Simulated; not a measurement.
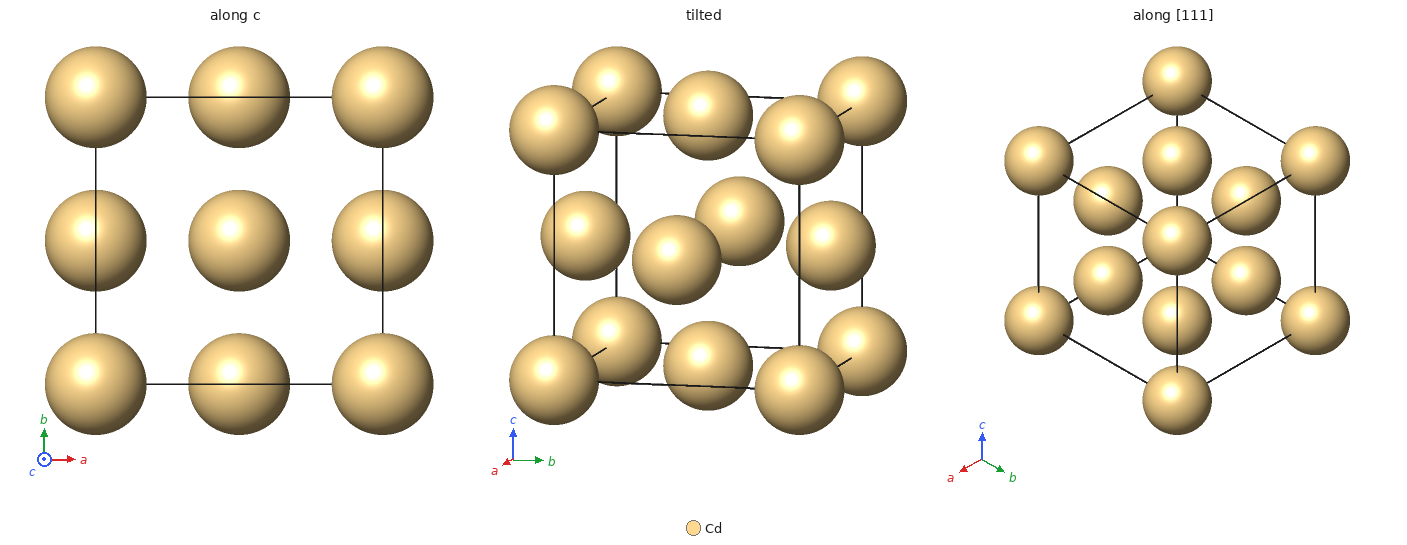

View along the c axis, slightly off an axis and along [111], drawn as a spheres-only model. The frame is the conventional unit cell; atoms at its boundary are shown with their periodic copies.

> How many atoms does the box hold, once sharing is allowed for?

4 (cadmium), counting shared atoms by their share.

> Which Bravais lattice does it have?

Face-centred cubic.

> Name the space group.

Fm-3m (No. 225), with Cd on 4a.

> To which structure type does it belong?

Face-centred cubic (Cu type).

The structure was taken from a structure listed in the Materials Project, with elements exchanged, so it need not be a known form of the compound. The geometry was optimised with the program, DFT PBE+D3(BJ), scalar-relativistic, plane waves, PAW.

Cost: the PBE+D3(BJ) cell relaxation behind this (3 atoms in its input) took 38 s of wall time on one thread of Intel Xeon 6975P-C (Granite Rapids), with a peak memory of 0.9 GiB. The host was shared, and the program was a development build.
